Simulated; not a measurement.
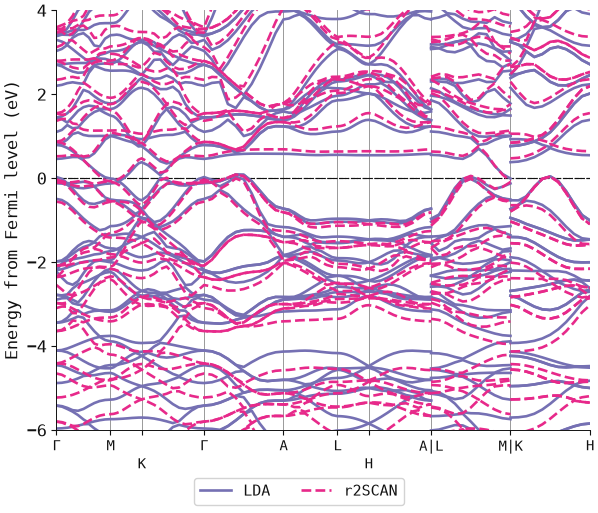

Band structures of ZrRuP, space group P-62m, 9 atoms in the cell (a = 6.454 Å, c = 3.801 Å (hexagonal axes)), by two methods on the same cell. Each is counted from its own Fermi level.

### What changes from one method to the other?

Both give a metal. Levels within 1 eV of the Fermi level in either run differ by 0.07 eV on average and by 0.13 eV at most (at K). Filled levels 1 to 5 eV under it lie 0.21 eV deeper on average in r2SCAN than in LDA.

Settings. LDA: built-in PAW, no spin polarisation, no spin-orbit coupling, 5×5×7 k mesh, 420 eV cutoff, Fermi-Dirac smearing of 0.05 eV. r2SCAN: built-in PAW, no spin polarisation, no spin-orbit coupling, 5×5×7 k mesh, 500 eV cutoff, Fermi-Dirac smearing of 0.05 eV.

The cell is at −9 GPa in LDA and −0 GPa in r2SCAN. The PAW data sets were made with another functional. The cell is a database's computed one.

Wall times with 9 atoms in the input: LDA band structure, 40 s; r2SCAN band structure, 80 s. They ran on 4 threads of Intel Xeon at 2.5 GHz (Skylake/Cascade Lake). Each time covers all that its run computed. The hosts were shared, and the program was a development build.
